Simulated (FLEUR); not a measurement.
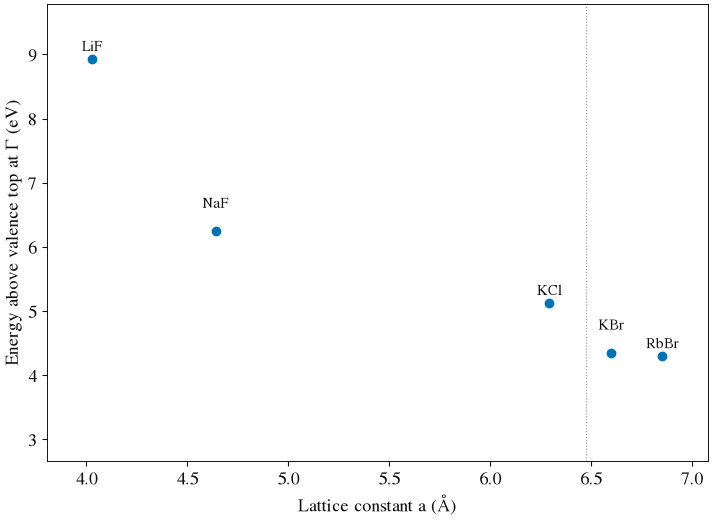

Lowest conduction level at Γ, counted from the valence-band top at Γ, for six rocksalt crystals against the lattice constant, each in its database cell. All by FLEUR with Wu-Cohen GGA, without spin-orbit coupling, no moments; potentials: all-electron.

```csv
compound,a (Å),k mesh,Γ (eV)
LiF,4.028,11×11×11,8.92
NaF,4.640,10×10×10,6.24
KCl,6.293,7×7×7,5.12
KBr,6.600,7×7×7,4.34
RbBr,6.854,7×7×7,4.29
```

> NaI (a = 6.473 Å, dotted line) is left out. Estimate its value at Γ.

A straight line through the other values at Γ gives 4.66 eV. The run gives 3.52 eV at Γ, so the line misses by 1.13 eV: a straight line in the lattice constant doesn't capture this level.

> Does the value at Γ follow the lattice constant?

Loosely: it tends to fall by about 1.5 eV per Å (correlation −0.93). More than one element changes from compound to compound, so size isn't the only cause. The lowest value is 3.52 eV (NaI) and the highest 8.92 eV (LiF).

LDA, GGA and most meta-GGA functionals understate gaps. Spin-orbit coupling is left out, which matters for I and Br. The cells aren't all at rest for this functional, so they lie at different pressures.

Run times: 6 timed runs behind this (inputs of 2 atoms) took 12 to 82 s of wall time each (median 46 s), on one thread of Arm Neoverse V1 or Arm Neoverse V2. Launch command: `inpgen -f crystal.txt -profile fastHighL; fleur_MPI; fleur_MPI (bands)`. The hosts were shared with other jobs, which can slow a run.
